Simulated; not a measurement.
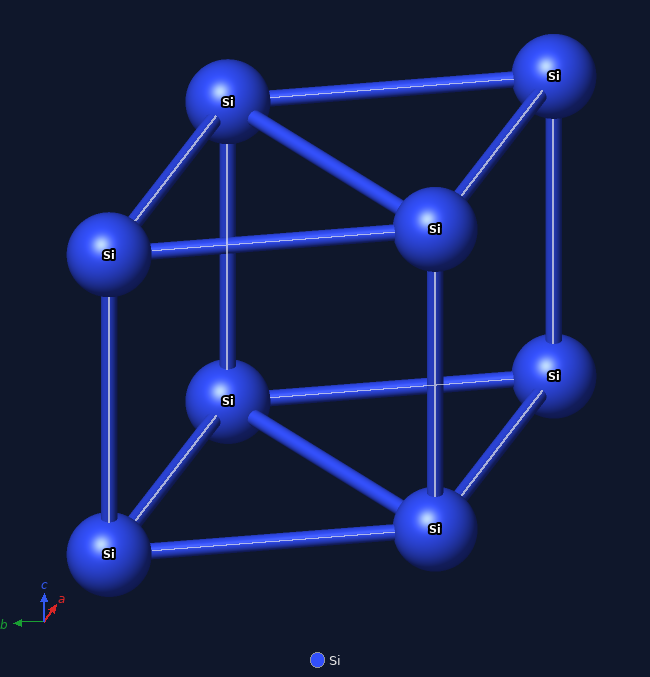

View from a general direction, drawn as a ball-and-stick model. The frame is the conventional unit cell; atoms at its boundary are shown with their periodic copies.

Si, space group P6/mmm (No. 191), a = 2.62 Å, b = 2.62 Å, c = 2.74 Å, α = 90.00°, β = 90.00°, γ = 120.00°.

Setup: unnamed code, DFT LDA, scalar-relativistic, plane waves, PAW; an energy cutoff of 420 eV, a 24×24×20 mesh of k-points, Gaussian smearing of 0.15 eV, no spin polarisation.

What does the calculation say: metal or gapped?

A metal: bands cross the Fermi level.

Under what pressure is the structure?

The computed pressure is -8.9 GPa (stretched: it would shrink). The stress isn't hydrostatic: its largest component is 20.0 GPa in size.

Origin of the cell: a structure listed in the Materials Project. The cell was then strained or its atoms displaced on purpose. It was run through an electronic-structure code as a DFT input.

At this level of theory the cell isn't at rest (stretched, at -9 GPa), so its distances can differ from those at equilibrium, the more so the softer the solid.

Timing: the LDA single point behind this took 11 s on one thread of Intel Xeon at 2.5 GHz (Skylake/Cascade Lake), with a peak memory of 0.38 GiB. The command was `dft run input.yaml --threads 1 --pin off --max-ram 2560MiB --backend cpu --events-out ev --progress --plain --runs-dir out`. The host was shared with other jobs. The program was a development build.
